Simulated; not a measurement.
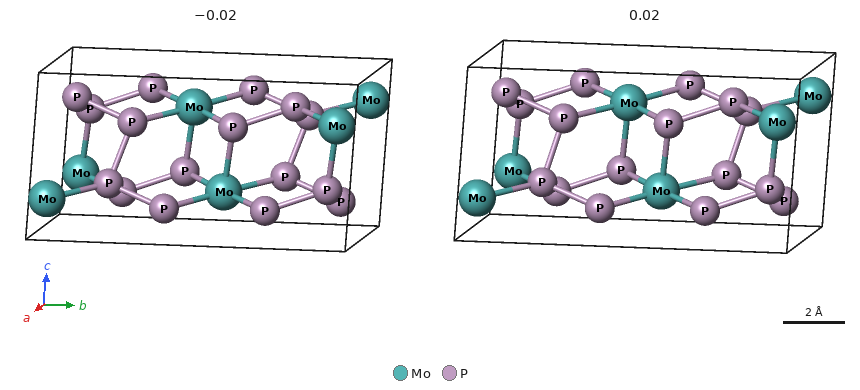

Solid MoP4 (set up in C2/c), under equal strain along all axes (cell held, atoms relaxed), with energies (extrapolated to zero smearing) counted from the relaxed crystal, which is the row at zero. The picture shows the first and the last member. The picture is a ball-and-stick view of the conventional cell (2 times the calculation's cell), seen slightly off an axis. Lengths and directions refer to the drawn axes.

Computed with an electronic-structure code: DFT PBEsol, scalar-relativistic, plane waves, PAW. (plane-wave cutoff 420 eV; k-point mesh 8 × 8 × 8; occupations gaussian; smearing width 0.1 eV; no spin polarisation; atoms relaxed in a fixed cell; force threshold 0.008 eV/Å)

```csv
strain,energy (meV/atom),a (Å),b (Å),c (Å)
−0.02,28.51,5.188,10.892,5.662
−0.01,6.87,5.241,11.003,5.720
0.0,0.00,5.294,11.114,5.778
0.01,?,?,?,?
0.02,24.96,5.400,11.337,5.893
```

### Fill in the missing row.

A parabola through three neighbouring rows (−0.01, 0.0, 0.02) gives, with Lagrange weights, (−0.3333)(6.87) + (1.0000)(0.00) + (0.3333)(24.96) = 6.03 meV/atom. The calculation gives 6.48 meV/atom (a = 5.347 Å, b = 11.226 Å, c = 5.836 Å). The estimate is 0.45 meV/atom too low. From the first member to the last: Mo–P 2.367 → 2.487 Å, P–P 2.144 → 2.253 Å, P–P 2.171 → 2.256 Å.

The whole series:

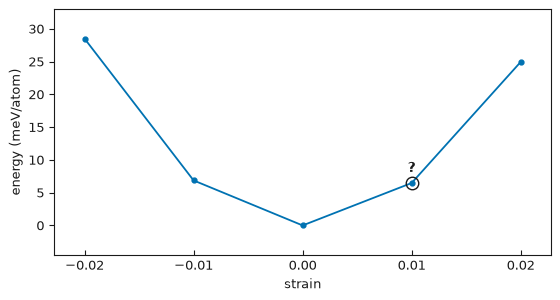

Whether another phase lies lower wasn't checked.

Wall time of the runs with 10 atoms in the input, where recorded: PBEsol single point, 30 s; PBEsol relaxation (4 runs), 2 to 2.3 min each. They ran on 2 threads of Arm Neoverse V2. Launch command: `dft run input.yaml --threads 2 --pin off --max-ram 5120MiB --backend cpu --events-out ev --progress --plain --runs-dir out`. The times give a sense of scale, and aren't a controlled comparison. The hosts were shared, so the times are rough. The program was a development build.
